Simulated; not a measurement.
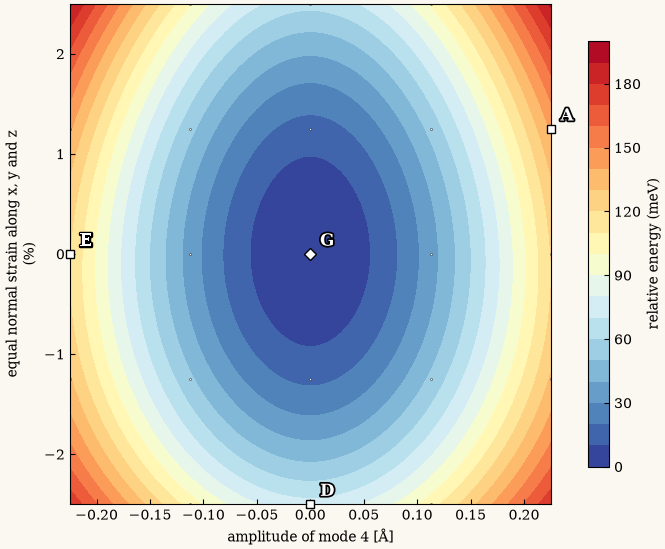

Ti (P6_3/mmc, No. 194; 2 atoms in the cell). The energy is mapped over a normal mode and a strain (zone-centre modes of the 2-atom cell of this scan) (x along [1 0 0], y along [1 2 0], z along [0 0 1] of the conventional cell). First axis: amplitude of mode 4 (130 cm⁻¹), largest displacement in the unstrained cell. Second axis: equal normal strain along x, y and z. Nothing is relaxed (the pattern is fixed in fractional coordinates). The scan uses a 5 × 5 grid; 15 points were computed and 10 follow by symmetry. Points are written as (first, second). Energies: meV per cell, counted from the lowest grid point. The calculation used DFT PBE, scalar-relativistic, plane waves, PAW. Settings: cutoff 520 eV, k-mesh 18×18×10 in the order of the run's cell vectors, gaussian smearing 0.15 eV, no spin polarisation.

Drawn: filled contours, dots at the grid points, lettered points. Between grid points the surface is interpolated.

Q: Rank the lettered points by energy, lowest first.

A: G (0 meV), D (74 meV), E (120 meV), A (141 meV).

PAW datasets: the set soft_1.

Run time: the run behind this (2 atoms in its input) took 11 min (wall time) on one thread of Arm Neoverse N1. Command: `dft run input.yaml --threads 1 --pin off --max-ram 2048MiB --backend cpu --events-out ev --progress --plain --runs-dir out`. The host was shared, and the program was a development build.
